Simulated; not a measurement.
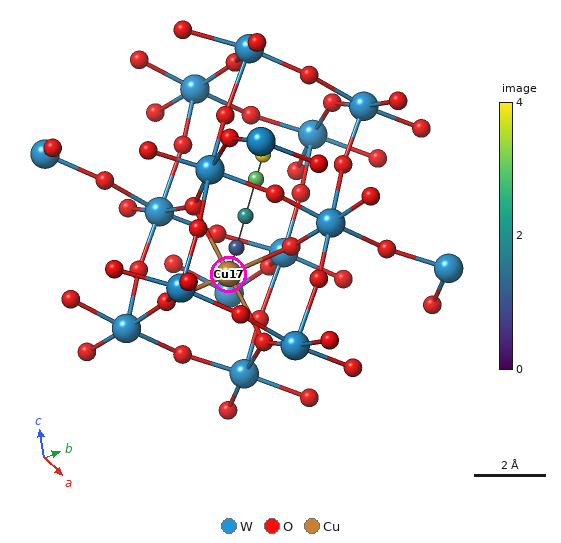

A nudged-elastic-band calculation for a defect cell of composition CuW$_{4}$O$_{12}$ (17 atoms in the cell). Images are numbered from 0 (start) to 4 (end). The start is drawn whole; smaller spheres mark the moving atoms (Cu) in the later images, joined by lines and coloured by the number of the image. The picture is a ball-and-stick view of the atoms within 6.1 Å of the middle of the path, seen slightly off an axis. The moving atom is ringed, with any periodic copies. Bonds to atoms that aren't drawn are left out.

All numbers below come from DFT PBE, scalar-relativistic, plane waves, PAW.

The input:
```yaml
crystal:
  lattice:
    - [-3.8261309343, 3.8261309343, 3.8261309343]
    - [3.8261309343, -3.8261309343, 3.8261309343]
    - [3.8261309343, 3.8261309343, -3.8261309343]
  atoms:
    - { symbol: W, position: [-0.0117448041, 0.491148001, 0.4715418618] }
    - { symbol: W, position: [0.5196373872, 0.0167635125, 0.5285182103] }
    - { symbol: W, position: [0.4803282323, 0.5088055874, -0.0029090841] }
    - { symbol: W, position: [0.0117448041, -0.0168311802, 0.0029090841] }
    - { symbol: O, position: [0.2143572013, 0.7520693946, 0.4663086957] }
    - { symbol: O, position: [0.7858494065, 0.2481209403, 0.5338405489] }
    - { symbol: O, position: [0.7856930539, 0.7518790597, 0.0377679167] }
    - { symbol: O, position: [0.2141731336, 0.2478603328, -0.0377032313] }
    - { symbol: O, position: [0.2957604742, 0.495362331, 0.6993264677] }
    - { symbol: O, position: [0.7044350085, -0.0963741757, 0.6997642554] }
    - { symbol: O, position: [0.7038959047, 0.504603592, 0.3003803247] }
    - { symbol: O, position: [0.2960107074, 0.0962921506, 0.300735987] }
    - { symbol: O, position: [0.0450441931, 0.7521360055, 0.7910745505] }
    - { symbol: O, position: [0.5388617787, 0.2479039213, 0.7929712593] }
    - { symbol: O, position: [0.4611546856, 0.7539529209, 0.2089981994] }
    - { symbol: O, position: [-0.0449949079, 0.245914766, 0.2071097781] }
    - { symbol: Cu, position: [0.5001691124, 0.5000538266, 0.5002626359] }
basis:
  ecutwfc: 420
  xc_grid: 2
kpoints:
  mp_grid: { grid: [3, 3, 3], shift: [0.0, 0.0, 0.0] }
hamiltonian:
  xc: pbe
scf:
  occupations: { method: gaussian, width: 0.02 }
output:
  forces: true
neb:
  images: 3
  f_tol: 0.05
  max_iterations: 70
  order_check: false
  final_atoms:
    - { symbol: W, position: [0.0167635125, 0.4882453022, 0.4971261253] }
    - { symbol: W, position: [0.491148001, 0.0196061392, 0.5028928051] }
    - { symbol: W, position: [0.5088055874, 0.5117146715, 0.0284773551] }
    - { symbol: W, position: [-0.0168311802, -0.0197402643, -0.0285759843] }
    - { symbol: O, position: [0.2481209403, 0.7142803914, 0.4622715338] }
    - { symbol: O, position: [0.7520693946, 0.2857606989, 0.5377121933] }
    - { symbol: O, position: [0.7518790597, 0.714111143, -0.0338139943] }
    - { symbol: O, position: [0.2478603328, 0.2855635641, 0.0336871992] }
    - { symbol: O, position: [0.2479039213, 0.454932662, 0.7090421425] }
    - { symbol: O, position: [0.7521360055, -0.038938545, 0.7070918124] }
    - { symbol: O, position: [0.7539529209, 0.5449547214, 0.2927982352] }
    - { symbol: O, position: [0.245914766, 0.0388049879, 0.2909096739] }
    - { symbol: O, position: [0.0962921506, 0.7955561636, 0.8002814433] }
    - { symbol: O, position: [0.504603592, 0.2042232673, 0.8007076873] }
    - { symbol: O, position: [0.495362331, 0.7960358634, 0.1996018568] }
    - { symbol: O, position: [-0.0963741757, 0.2038615689, 0.1991908157] }
    - { symbol: Cu, position: [0.5000538266, 0.9997911907, 0.9998847142] }
```

Command:
```bash
dft run input.yaml --threads 4 --pin off --max-ram 8192MiB --backend cpu --events-out ev --progress --plain --runs-dir out
```

What moves, how far, and at what cost in energy?

The Cu atom travels furthest, 3.82 Å from end to end, along [0 1 1], on a straight line. At the highest image its nearest neighbour (O) is 1.86 Å away, against 2.18 Å at the start, and the surrounding atoms stand up to 0.26 Å off the mean of their end positions. The barrier is about 0.64 eV in both directions, with image 2 at the top; the ends have the same energy. The band converged in 23 iterations. The largest component of the band force went from 2.7 to 0.04 eV/Å. The climbing image converged on the top of the path. Its curvatures weren't checked.

Limits of the set-up: the cell has an odd number of electrons but was run without spin polarisation; the periodic images lie only 6.6 Å apart, so the values are limited by the cell's size.

Cost: a run of the PBE path search behind this (17 atoms in its input) took 9.6 min of wall time on 4 threads of Intel Xeon Platinum 8259CL (Skylake/Cascade Lake), with a peak memory of 1.4 GiB. The host was shared, and the program was a development build.
